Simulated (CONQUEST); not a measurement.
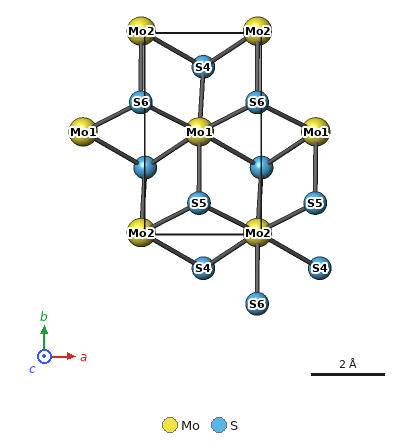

**Figure 1.** The input geometry (ball-and-stick view of the cell of the calculation, along the c axis; bonded neighbours outside the cell are drawn too; atoms are numbered from 1 in the order of the input). Near neighbours in the crystal (not all of them lie inside the picture): Mo has 6 S at 2.34 to 2.58 Å; S has 3 Mo at 2.34 to 2.58 Å.

Converge calculation of MoS2

The run: converge calculation of MoS2 (6 atoms in the cell). Method and program: Kohn-Sham DFT of a periodic cell, PBE, PseudoDojo NC PBE, no spin polarisation (CONQUEST 1.3).

The structure derives from a Materials Project entry. It belongs to a series of runs on one base structure; here: grid_cutoff = 220.

Log:
```
Simulation cell dimensions:     6.0990 a0 x    10.5638 a0 x    11.9288 a0

      Atomic coordinates (a0)
         Atom         X         Y         Z  Species
            1    2.8640    5.3826    6.0750        1
            2    5.9135    0.1007    6.0750        1
            3    0.0235    3.5123    2.9537        2
            4    3.0730    8.7942    2.9537        2
            5    2.8411    1.6470    8.9167        2
            6    5.8906    6.9289    8.9167        2

         Monkhorst-Pack mesh:   6 x   4 x   3 gamma-centred
        This calculation includes non-local pseudopotentials,
         with a maximum core radius of      7.91802317

    Job title: MoS2
    Job to be run: static calculation

    Ground state search:
      Support functions represented with PAO basis
      1:1 PAO to SF mapping
      Non-spin-polarised electrons
      Solving for the K matrix using diagonalisation
      Using Fermi-Dirac smearing

    Integration grid size:     48 x   72 x   80

    Integration grid spacing:  0.127 a0 x 0.147 a0 x 0.149 a0

    Number of species:  2
    --------------------------------------------------------
    |   #  mass (au)  Charge (e)  SF Rad (a0)  NSF  Label  |
    --------------------------------------------------------
    |   1     95.940      14.000        8.201   19  Mo     |
    |   2     32.070       6.000        6.263   13  S      |
    --------------------------------------------------------
          SCF tolerance:                 0.00000100
          SCF iterations:               100

    The functional used will be GGA PBE96

           radial cut-off to be used is taken to be max PAO cut-off radius for this species:    7.918023

           greatest ang. mom. for making density from PAOs:  2

           radial cut-off to be used is taken to be max PAO cut-off radius for this species:    6.083497

           greatest ang. mom. for making density from PAOs:  2
    Minimum blocs/proc is     4320. Maximum blocs/proc is     4320
    set_atom_dens: In set_atomic_density, electrons :      52.000000000000
 matrix_size & matrix_size_padH =           90          90

    Screened ion int: energy:    -144.864158069167 Ha

    new_SC_potl: Starting.  Tolerance:  0.10000E-05

    PulayMixSC: Starting Pulay mixing, A_up =  0.500 A_dn =  0.500
    PulayMixSC: Spin non-polarised calculation.
          Harris-Foulkes Energy            :      -184.909056583091001 Ha
          GroundState Energy (E-(1/2)TS)   :      -184.909490071272160 Ha
          Free Energy (E-TS)               :      -184.909923559453318 Ha
          DFT Total Energy                 :      -184.208654792132961 Ha
          Total number of electrons        :        52.000000000000959
    PulayMixSC: Pulay iteration     1 residual:              0.53357E-02
          Harris-Foulkes Energy            :      -185.376440289107023 Ha
          GroundState Energy (E-(1/2)TS)   :      -185.377399987168587 Ha
          Free Energy (E-TS)               :      -185.378359685230151 Ha
          DFT Total Energy                 :      -179.960321695980326 Ha
          Total number of electrons        :        52.000022360236812
    PulayMixSC: Pulay iteration     2 residual:              0.11805E-01
          Harris-Foulkes Energy            :      -184.816397804273151 Ha
          GroundState Energy (E-(1/2)TS)   :      -184.816798245854812 Ha
          Free Energy (E-TS)               :      -184.817198687436502 Ha
          DFT Total Energy                 :      -184.479099174521025 Ha
          Total number of electrons        :        52.000024312911698
    PulayMixSC: Pulay iteration     3 residual:              0.30505E-02
          Harris-Foulkes Energy            :      -184.766953813274142 Ha
          GroundState Energy (E-(1/2)TS)   :      -184.767326866229894 Ha
          Free Energy (E-TS)               :      -184.767699919185674 Ha
          DFT Total Energy                 :      -184.758615116253338 Ha
          Total number of electrons        :        52.000034354078970
    PulayMixSC: Pulay iteration     4 residual:              0.76026E-03
          Harris-Foulkes Energy            :      -184.765271152565361 Ha
          GroundState Energy (E-(1/2)TS)   :      -184.765672377975136 Ha
          Free Energy (E-TS)               :      -184.766073603384882 Ha
          DFT Total Energy                 :      -184.762739478316632 Ha
          Total number of electrons        :        52.000040578587857
    PulayMixSC: Pulay iteration     5 residual:              0.32104E-03
          Harris-Foulkes Energy            :      -184.765116212787660 Ha
          GroundState Energy (E-(1/2)TS)   :      -184.765518786141058 Ha
          Free Energy (E-TS)               :      -184.765921359494456 Ha
          DFT Total Energy                 :      -184.763128683203036 Ha
          Total number of electrons        :        52.000044053248686
    PulayMixSC: Pulay iteration     6 residual:              0.20401E-03
          Harris-Foulkes Energy            :      -184.764734860141800 Ha
          GroundState Energy (E-(1/2)TS)   :      -184.765141596216353 Ha
          Free Energy (E-TS)               :      -184.765548332290876 Ha
          DFT Total Energy                 :      -184.764427949431365 Ha
          Total number of electrons        :        52.000043585361880
    PulayMixSC: Pulay iteration     7 residual:              0.89225E-04
          Harris-Foulkes Energy            :      -184.764696930147977 Ha
          GroundState Energy (E-(1/2)TS)   :      -184.765102168764429 Ha
          Free Energy (E-TS)               :      -184.765507407380881 Ha
          DFT Total Energy                 :      -184.764683013085403 Ha
          Total number of electrons        :        52.000043432722038
    PulayMixSC: Pulay iteration     8 residual:              0.20834E-04
          Harris-Foulkes Energy            :      -184.764694606057787 Ha
          GroundState Energy (E-(1/2)TS)   :      -184.765100189121426 Ha
          Free Energy (E-TS)               :      -184.765505772185094 Ha
          DFT Total Energy                 :      -184.764694495620518 Ha
          Total number of electrons        :        52.000043376062671
    PulayMixSC: Pulay iteration     9 residual:              0.44016E-05
          Harris-Foulkes Energy            :      -184.764694796854485 Ha
          GroundState Energy (E-(1/2)TS)   :      -184.765100337206604 Ha
          Free Energy (E-TS)               :      -184.765505877558695 Ha
          DFT Total Energy                 :      -184.764694452519166 Ha
          Total number of electrons        :        52.000044083455265
    PulayMixSC: Pulay iteration    10 residual:              0.28797E-05
          Harris-Foulkes Energy            :      -184.764694524747227 Ha
          GroundState Energy (E-(1/2)TS)   :      -184.765100041765351 Ha
          Free Energy (E-TS)               :      -184.765505558783474 Ha
          DFT Total Energy                 :      -184.764694490156614 Ha
          Total number of electrons        :        52.000044487806186
    PulayMixSC: Pulay iteration    11 residual:              0.89470E-06
    PulayMixSC: Reached SCF tolerance of  0.89470E-06 after     11 iterations
      | Number of electrons      =        52.000044
      |* band energy as 2Tr[K.H] =       -42.071339540193264 Ha
      |  screened ion-ion energy =      -144.864158069167217 Ha
      |  Ha correction           =         1.963922632578266 Ha
      |  XC correction           =         0.206847585630329 Ha
      | GS Energy as E-(1/2)TS   =      -184.765100041765351 Ha
      | Free Energy as E-TS      =      -184.765505558783474 Ha
      |* Harris-Foulkes energy   =      -184.764694524747227 Ha
      |* DFT total energy        =      -184.764694490156614 Ha
      |  estimated accuracy      =        -0.000000034590613 Ha

    force: Forces on atoms (Ha/a0)
    force:  Atom   X              Y              Z
    force:     1   0.0017347187  -0.0117622258  -0.0309628626
    force:     2   0.0017347211  -0.0117622308  -0.0309628674
    force:     3  -0.0085753275  -0.0004597927   0.0114835738
    force:     4  -0.0085753275  -0.0004597859   0.0114835776
    force:     5   0.0069033030   0.0122464571   0.0194283418
    force:     6   0.0069033033   0.0122464637   0.0194283433

    force: Maximum force :        0.03096287(Ha/a0) on atom         2 in z direction
    force: Force Residual:        0.02503844 Ha/a0
    force: Total stress:         -1.74492024    -0.77513333    -3.38701372 GPa
                            -0.77513333     0.62903609    -2.74259751
                            -3.38701372    -2.74259751    -1.54983322
    force: Average pressure:      0.88857246 GPa

    force: Finished force
    get_E_and_F: Change in energy during last step of electronic optimisation:  0.27211E-06

    BIBLIOGRAPHY: Please consider citing the following references in the conquest.bib file

    CONQUEST:         Bowler2002pt, Miyazaki2004, Nakata2020
    Basis:            Bowler2019
    DM:               Bowler:2006xr
    Pseudopotentials: Hamann2013, Bowler2019
    XC functional:    Perdew1996
```

File coords.dat:
```
    6.0990240991     0.0000000000     0.0000000000
    0.0000000000    10.5638196143     0.0000000000
    0.0000000000     0.0000000000    11.9288459328
6
  0.4695810000   0.5095310000   0.5092730000 1 T T T
  0.9695810000   0.0095310000   0.5092730000 1 T T T
  0.0038540000   0.3324810000   0.2476140000 2 T T T
  0.5038540000   0.8324810000   0.2476140000 2 T T T
  0.4658220000   0.1559130000   0.7474890000 2 T T T
  0.9658220000   0.6559130000   0.7474890000 2 T T T
```

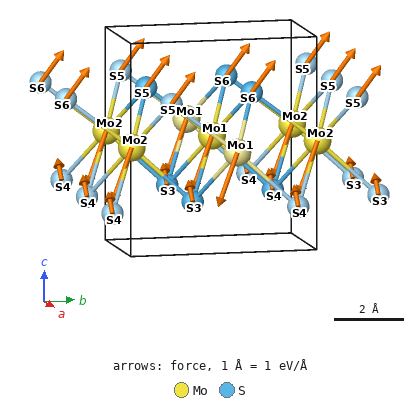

**Figure 2.** Forces on the atoms as orange arrows (ball-and-stick view of the cell of the calculation, seen slightly off an axis; neighbours outside the cell are drawn fainter; atoms are numbered from 1 in the order of the input). The largest act on Mo1, Mo2 (1.71 eV/Å); S5, S6 (1.23 eV/Å); S3, S4 (0.74 eV/Å). The geometry is not a stationary point of this energy.

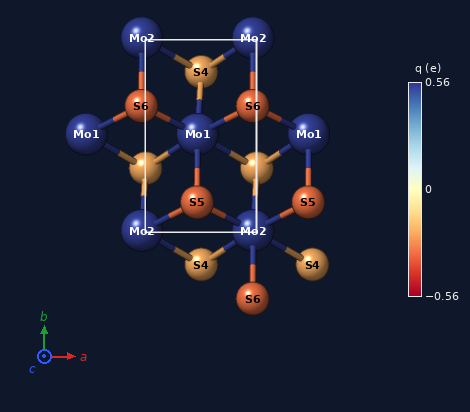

**Figure 3.** Mulliken charges, as the colour of each atom (ball-and-stick view of the cell of the calculation, along the c axis; bonded neighbours outside the cell are drawn too; atoms are numbered from 1 in the order of the input). By element: Mo +0.54 and S −0.32 to −0.22 e.

This output came from the following input.

Input file:
```
IO.Title MoS2
IO.Coordinates coords.dat
IO.FractionalAtomicCoords T
IO.Iprint 2
IO.Iprint_init 1
General.NumberOfSpecies 2
General.PseudopotentialType hamann
AtomMove.TypeOfRun static
AtomMove.FullStress T
Grid.GridCutoff 220
DM.SolutionMethod diagon
Diag.MPMesh T
Diag.GammaCentred T
Diag.MPMeshX 6
Diag.MPMeshY 4
Diag.MPMeshZ 3
Diag.kT 0.00183747
minE.SCTolerance 1e-6
SC.MaxIters 100
IO.AtomChargeOutput T
%block ChemicalSpeciesLabel
1 95.940 Mo
2 32.070 S
%endblock
```

Run as:
```bash
OMP_NUM_THREADS=1 Conquest
```

Summary:

| quantity | value |
| --- | --- |
| outcome | converged |
| space group (tolerance 0.01 Å) | P1 (1) |
| electrons treated | 52 |
| free energy | −5027.7255 eV |
| Fermi energy of the self-consistent step | −4.937 eV |
| gap on the k-point mesh | none (metallic) |
| pressure | 0.89 GPa |
| largest force (length of the vector) | 1.706 eV/Å |
| hardware | 1 thread of Intel Xeon @ 2.60GHz (Ice Lake), 24 GiB of memory available, shared host |
| wall time | 2 min |
| peak memory | 1.9 GiB |
